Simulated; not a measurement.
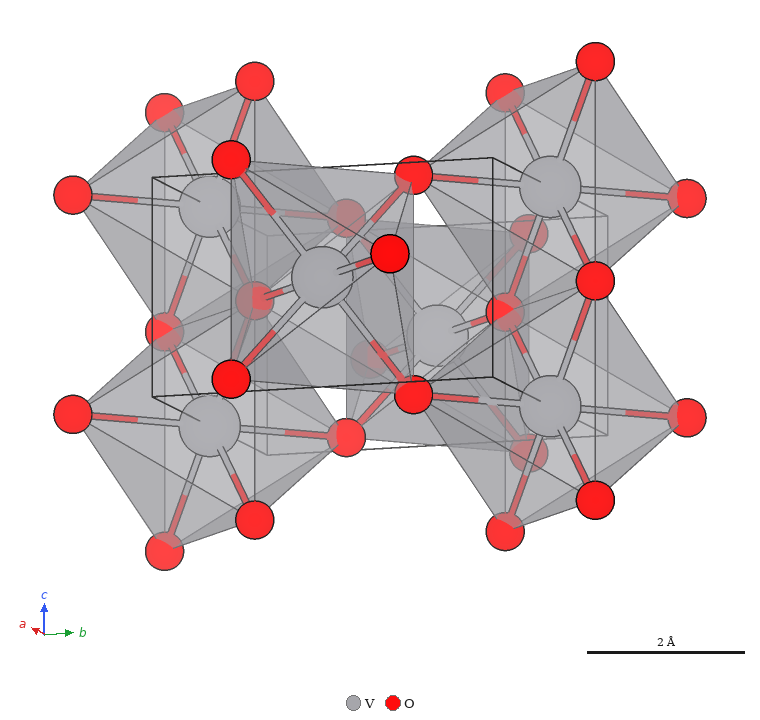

*The structure as given in the input (polyhedral view of the cell of the calculation, set on other vectors, seen at an oblique angle; polyhedra are completed across the faces of the cell).*

## Run report: VO2, geometry relaxation (part 1 of 2)

- system: VO2 (P4₂/mnm, 6 atoms in the cell)
- method: DFT, PBE, plane waves, PAW, spin-polarised

The structure was made by swapping elements on the sites of another compound; it need not be a known phase. Figures and captions count atoms from 1; the log counts them from 0 in places.

## The program's output
```
Warning: the atoms were moved onto the symmetric positions of the space group found under crystal.symmetry.tolerance 1.0e-5 (fractional; no operation is sought that the atoms, as they stand in a round, miss by more than twice it, and no atom is moved by as much as it), and the run uses the moved positions. Before a round's move an operation carried an atom to 1.29e-5 Å from where it should land, the largest such distance. Atom 2 (counting from 0) moved farthest, by 6.47e-6 Å; the longest move in fractions of the cell, of whichever atom, is 0.17 of the tolerance, in 1 round. To run the atoms as typed, lower crystal.symmetry.tolerance until the operations that they miss are no longer found, or set crystal.symmetry.detect: false (a key that needs symmetry detection or time reversal refuses this as the deck is read). The positions used, in the order of the run's atom list: position: [0.0, 0.5, 0.0]; position: [0.0, 0.0, 0.5]; position: [0.70007307915, 0.70007307915, 0.20007307915000003]; position: [0.29992692084999995, 0.20007307915000003, 0.29992692084999995]; position: [0.29992692084999995, 0.29992692085, 0.79992692085]; position: [0.70007307915, 0.7999269208500001, 0.70007307915]; The lattice was moved too: crystal.lattice, of which some number shows no typed digit to judge by, misses the space group found at crystal.symmetry.tolerance 1.0e-5 by more than rounding, which is why this is a warning: the operation that it misses by the most changes a squared length by the fraction 4.82e-6, and from 1e-6 on that is taken for a strain and not for rounding. The run uses the lattice that is a stretch of the typed one, with no rotation, onto the one that keeps every operation to a double's rounding (on a very oblique basis the stretch itself rounds by more); the deck's lattice vector that moved farthest moved by 5.52e-6 Å. To run the lattice as typed, set crystal.symmetry.detect: false, as for the atoms. crystal.lattice made exact, in Å and degrees: [[2.8377913647999224, 2.4572833448059886e-24, -0.009171811124059008], [3.968864919685168e-24, 4.583509948189803, -1.7281107304071922e-26], [-2.8229774258742375, -2.4617369710115503e-24, 4.592657819869848]]. Pasted over the deck's crystal.lattice, beside positions in fractional coordinates, it runs the same cell (given as lengths and angles, that cell in the form's own orientation, a rigid turn of the misfit's size from the one run here, for which a checkpoint.post_process_only pass over this run's state can be refused: where this run relaxes nothing, give such a pass this deck's own crystal.lattice, as typed; behind a relaxation, as crystal.lattice, the state's own cell, identity.cell in its checkpoint.json), and a matrix so pasted ends this notice, except on a very skew basis of the lattice, where the rounding of the pasted numbers themselves can read as a misfit: the cell is then moved again, and that move is told again. The lattice as run is in this notice's lattice.as_run_ang field (Run.prep()["deck_notices"] in Python, the deck_notice line of an events file, deck_notices of dft run --dry-run=json, or deck_notices in record.json in the deck's checkpoint.write directory).
Engine: dft, x86_64-unknown-linux-gnu
Pseudopotentials: kind: paw
Pseudopotential: V, paw, valence charge 13, recommended cutoff 420 eV (normal), V.paw
Pseudopotential: O, paw, valence charge 6, recommended cutoff 420 eV (normal), O.paw
Functional definition: PBE
  parameter kappa = 0.804
  parameter beta = 0.06672455060314922
  exchange = pbe_x(kappa = kappa, mu = beta*pi^2/3)
  correlation = pbe_c(beta = beta)
Crystal: 6 atoms, lattice volume = 59.618 Å³
Basis set: ecut = 420 eV, 1145 PW (Γ), exchange–correlation on 40×64×80 points (8 copies of the dense FFT grid, shifted against one another)
Bands: 32, of which v1, the nominal top of the filled ones, is band 25 counted from 1 (24 counted from 0)
Symmetry: 16 space group operations
Space group: P42/mnm (ITA 136), of the structure as read, at distance tolerance 3.9e-5 Å
Magnetic group: BNS 136.495 (UNI 1155), of the structure as read, at distance tolerance 3.9e-5 Å
k-points: 288 of 2744
Non-local potential: V, projectors of the file, l = 0: 3, l = 1: 2, l = 2: 3, l = 3: 1
Non-local potential: O, projectors of the file, l = 0: 2, l = 1: 2, l = 2: 1
PAW form: soft (Blöchl's): semilocal exchange-correlation on the pseudo side does not see the compensation charge
PAW one-centre angular grid: V, 590 points (default); XC on 64 Gauss nodes
PAW one-centre angular grid: O, 110 points (default); XC on 64 Gauss nodes
Initial density: superposition of atomic densities (chi_scale 0.1, normalization cell, long waves kept (reshape's long-wave potential 0.00 eV rms))
Starting moments: Σ|m| = 1.84 μB on 2 of 6 sites
Initial wavefunctions: pseudopotential atomic-orbital guess
Functional: x = pbe(κ = 0.804, μ = 0.2195149727645171), c = pbe(β = 0.06672455060314922)
iter 1 solved again at ethr=2.90e-3 eV; its pass at ethr=3.10e-3 eV (dr2=1.45e0 eV) is discarded
SCF iter   1: F=—  HF=-8099.273546 eV  |F-HF|=—  |Δ(HF+E_count)|=         —  Δρ=2.99e-2 (↑2.63e-2 ↓2.99e-2)  dr2=1.46e0  dr2_m=6.99e-2  M=1.816 μB ∫|m|=1.987 μB  β_m=0.30  ethr=2.90e-3  ⟨swp⟩=1.0  Hψ=86348  notcnv=0
Mixer restart at iter 1: flushing history
preconditioner: auto → Kerker (q_TF=auto, 2.649 Å⁻¹)  [metal: Δε(μ)=0.001 eV  Ē_g=9.674 eV  σ=0.100 eV  W_gap=0.01  n_scr=18 (ndim 8)  ℏωp=28.0 eV  f_vac=0.000  D(μ)=4.17/eV (n_scr^D=46)]
spin=Collinear: Kerker preconditioning applied to the charge; magnetization (m = ρ↑ − ρ↓) channel mixes plain (no charge-response kernel on spin).
SCF iter   2: F=—  HF=-8098.679006 eV  |F-HF|=—  |Δ(HF+E_count)|=   5.95e-1  Δρ=2.20e-2 (↑2.20e-2 ↓2.05e-2)  dr2=8.06e-1  dr2_m=4.91e-2  M=1.861 μB ∫|m|=2.058 μB  β_m=0.56  ethr=2.90e-3  ⟨swp⟩=2.0  Hψ=22054  notcnv=0
SCF iter   3: F=—  HF=-8098.778774 eV  |F-HF|=—  |Δ(HF+E_count)|=   9.98e-2  Δρ=9.95e-3 (↑9.95e-3 ↓9.06e-3)  dr2=2.29e-1  dr2_m=1.14e-2  M=1.956 μB ∫|m|=2.222 μB  β_m=0.69  ethr=1.61e-3  ⟨swp⟩=2.0  Hψ=29522  notcnv=0  defer=84
SCF iter   4: F=—  HF=-8098.728910 eV  |F-HF|=—  |Δ(HF+E_count)|=         —  Δρ=4.42e-3 (↑3.22e-3 ↓4.42e-3)  dr2=2.91e-2  dr2_m=1.48e-3  M=2.000 μB ∫|m|=2.397 μB  β_m=0.69  ethr=4.58e-4  ⟨swp⟩=2.6  Hψ=35929  notcnv=0  defer=490
Mixer restart at iter 4: flushing history
SCF iter   5: F=—  HF=-8098.750631 eV  |F-HF|=—  |Δ(HF+E_count)|=   2.17e-2  Δρ=2.31e-3 (↑1.77e-3 ↓2.31e-3)  dr2=1.04e-2  dr2_m=4.04e-4  M=2.000 μB ∫|m|=2.414 μB  β_m=0.85  ethr=5.82e-5  ⟨swp⟩=2.3  Hψ=29413  notcnv=0  defer=739
SCF iter   6: F=—  HF=-8098.758879 eV  |F-HF|=—  |Δ(HF+E_count)|=   8.25e-3  Δρ=5.07e-4 (↑5.07e-4 ↓5.00e-4)  dr2=7.33e-4  dr2_m=2.14e-6  M=2.000 μB ∫|m|=2.433 μB  β_m=0.92  ethr=2.07e-5  ⟨swp⟩=2.0  Hψ=26950  notcnv=0  defer=738
SCF iter   7: F=—  HF=-8098.759655 eV  |F-HF|=—  |Δ(HF+E_count)|=   7.76e-4  Δρ=2.22e-4 (↑1.75e-4 ↓2.22e-4)  dr2=1.52e-4  dr2_m=1.75e-6  M=2.000 μB ∫|m|=2.433 μB  β_m=0.96  ethr=1.47e-6  ⟨swp⟩=2.1  Hψ=25763  notcnv=0  defer=738
SCF iter   8: F=—  HF=-8098.759685 eV  |F-HF|=—  |Δ(HF+E_count)|=   3.09e-5  Δρ=3.08e-4 (↑3.08e-4 ↓1.91e-4)  dr2=1.25e-4  dr2_m=2.10e-6  M=2.000 μB ∫|m|=2.431 μB  β_m=0.77  ethr=3.03e-7  ⟨swp⟩=2.0  Hψ=28288  notcnv=0  defer=738
SCF iter   9: F=—  HF=-8098.759697 eV  |F-HF|=—  |Δ(HF+E_count)|=   1.13e-5  Δρ=6.62e-5 (↑6.62e-5 ↓2.81e-5)  dr2=2.12e-6  dr2_m=8.05e-7  M=2.000 μB ∫|m|=2.432 μB  β_m=0.89  ethr=2.49e-7  ⟨swp⟩=2.3  Hψ=28502  notcnv=0  defer=738
SCF iter  10: F=—  HF=-8098.759698 eV  |F-HF|=—  |Δ(HF+E_count)|=   1.80e-6  Δρ=1.39e-5 (↑1.39e-5 ↓7.34e-6)  dr2=2.27e-7  dr2_m=1.13e-8  M=2.000 μB ∫|m|=2.431 μB  β_m=0.94  ethr=4.24e-9  ⟨swp⟩=2.2  Hψ=28622  notcnv=0  defer=738
SCF iter  11: F=—  HF=-8098.759699 eV  |F-HF|=—  |Δ(HF+E_count)|=   9.57e-8  Δρ=2.22e-6 (↑2.22e-6 ↓2.08e-6)  dr2=1.08e-8  dr2_m=7.12e-11  M=2.000 μB ∫|m|=2.431 μB  β_m=0.97  ethr=4.54e-10  ⟨swp⟩=2.3  Hψ=28873  notcnv=0  defer=738
SCF iter  12: F=—  HF=-8098.759699 eV  |F-HF|=—  |Δ(HF+E_count)|=   8.43e-9  Δρ=5.86e-7 (↑4.35e-7 ↓5.86e-7)  dr2=2.83e-10  dr2_m=4.81e-11  M=2.000 μB ∫|m|=2.431 μB  β_m=0.99  ethr=2.17e-11  ⟨swp⟩=2.4  Hψ=33123  notcnv=0  defer=738
SCF iter  13: F=-8098.759699 eV  HF=-8098.759699 eV  |F-HF|=1.27e-11  |Δ(HF+E_count)|=  1.66e-10  Δρ=2.17e-7 (↑2.17e-7 ↓1.29e-7)  dr2=3.53e-11  dr2_m=2.83e-12  M=2.000 μB ∫|m|=2.431 μB  ethr=1.00e-12  ⟨swp⟩=4.3  Hψ=65527  notcnv=0
SCF 1 converged in 13 iterations: F = -8098.759699 eV  dr2 = 3.53e-11
  greatest PAW one-centre occupation: 1.000 electrons in one spin orbital (limit 2), on the V atom at site 1 (counted from 0), in its partial waves of l = 0
relax step   1: F+E_penalty+E_count = -8098.75969860 eV  Δ(F+E_penalty+E_count) = +0.000e0 eV  max|allowed force component| = 2.686e-3 eV/Å  Δτ_max = 0.0000 Å  P = +0.037 GPa  Ω = 59.618 Å³  (13 SCF iters, accepted)
Initial density: handed on by an earlier stage of this run
Starting moments: Σ|m| = 1.84 μB on 2 of 6 sites; this step starts from the density that it was given
Initial wavefunctions: pseudopotential atomic-orbital guess (no wavefunctions were taken with the density)
iter 1 solved again at ethr=7.64e-8 eV; its pass at ethr=3.10e-3 eV (dr2=3.82e-5 eV) is discarded
SCF iter   1: F=—  HF=-8098.759699 eV  |F-HF|=—  |Δ(HF+E_count)|=         —  Δρ=5.15e-7 (↑5.15e-7 ↓4.62e-7)  dr2=3.78e-10  dr2_m=6.53e-12  M=2.000 μB ∫|m|=2.431 μB  β_m=0.65  ethr=7.64e-8  ⟨swp⟩=3.5  Hψ=116176  notcnv=0
eigensolver tolerance schedule: the retry pair's looser diagonalisation over-reported the residual by 101199.25 of it (diagonalisation noise at an unbounded share of the residual, at the tolerance the schedule requests for it); recorded, not acted on — ethr = c·dr2/N_el stays at c = 1.0e-1
preconditioner: auto → Kerker (q_TF=auto, 2.400 Å⁻¹)  [metal: Δε(μ)=0.002 eV  Ē_g=9.357 eV  σ=0.100 eV  W_gap=0.01  n_scr=10 (ndim 8)  ℏωp=28.0 eV  f_vac=0.029  D(μ)=2.94/eV (n_scr^D=30)]
spin=Collinear: Kerker preconditioning applied to the charge; magnetization (m = ρ↑ − ρ↓) channel mixes plain (no charge-response kernel on spin).
SCF iter   2: F=—  HF=-8098.759699 eV  |F-HF|=—  |Δ(HF+E_count)|=   3.13e-8  Δρ=5.12e-7 (↑3.73e-7 ↓5.12e-7)  dr2=3.03e-10  dr2_m=4.89e-12  M=2.000 μB ∫|m|=2.431 μB  β_m=0.33  ethr=1.00e-12  ⟨swp⟩=3.5  Hψ=46084  notcnv=0
SCF iter   3: F=-8098.759699 eV  HF=-8098.759699 eV  |F-HF|=9.64e-11  |Δ(HF+E_count)|=  4.46e-11  Δρ=3.05e-7 (↑1.95e-7 ↓3.05e-7)  dr2=1.18e-10  dr2_m=2.14e-12  M=2.000 μB ∫|m|=2.431 μB  ethr=1.00e-12  ⟨swp⟩=2.4  Hψ=54481  notcnv=0
SCF 2 converged in 3 iterations: F = -8098.759699 eV  dr2 = 1.18e-10
relax step   2: F+E_penalty+E_count = -8098.75969860 eV  Δ(F+E_penalty+E_count) = +7.185e-11 eV  max|allowed force component| = 2.687e-3 eV/Å  Δτ_max = 0.0000 Å  P = +0.037 GPa  Ω = 59.618 Å³  stress off target by 5.79e-2 GPa  SCF on the basis re-selected at this cell (its energy is not comparable with the rows above)  (3 SCF iters)
```

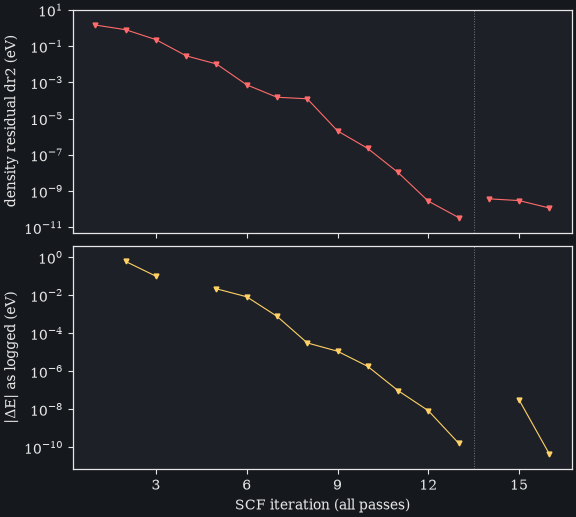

*Convergence of the self-consistent field: density residual dr2 and size of the energy change against the SCF iteration. The dotted lines part the SCF passes of the relaxation: geometry steps, rejected trials and re-solves on a re-selected basis.*

The passes take 13 and 3 iterations.

```
basis re-selected at this cell: Δ(F+E_penalty+E_count) = +7.185e-11 eV, ΔP = -0.000 GPa vs the last step (what re-selecting the basis moved, of the pressure what is left beyond the Pulay correction that the steps carried, after the strain that the cell walked since its last selection, with what the two solves' SCF thresholds leave and, on support functions, any second-order correction that the steps lacked; it is no measure of the basis error at this ecutwfc). This SCF's stress stands 5.79e-2 GPa from its target on what of the cell is left free (relax.cell.stress_tol is 1.00e-1 GPa) and its largest allowed force component is 2.69e-3 eV/Å (relax.f_tol is 1.00e-2 eV/Å): within both
SCF converged after 3 iterations
Magnetization: 1.9997 μB (25.9999 up, 24.0001 down)
Absolute magnetization: 2.4311 μB (∫|ρ↑−ρ↓|, with the PAW one-centre terms)
Spin contamination: 0.0410 ħ² per cell (⟨S²⟩ above its minimum at these occupations)
```

The run behind this (6 atoms in its input) took 88 s of wall time on 2 threads of Intel Xeon Platinum 8259CL (Skylake/Cascade Lake), with a peak memory of 1.1 GiB. The host was shared, and the program was a development build.
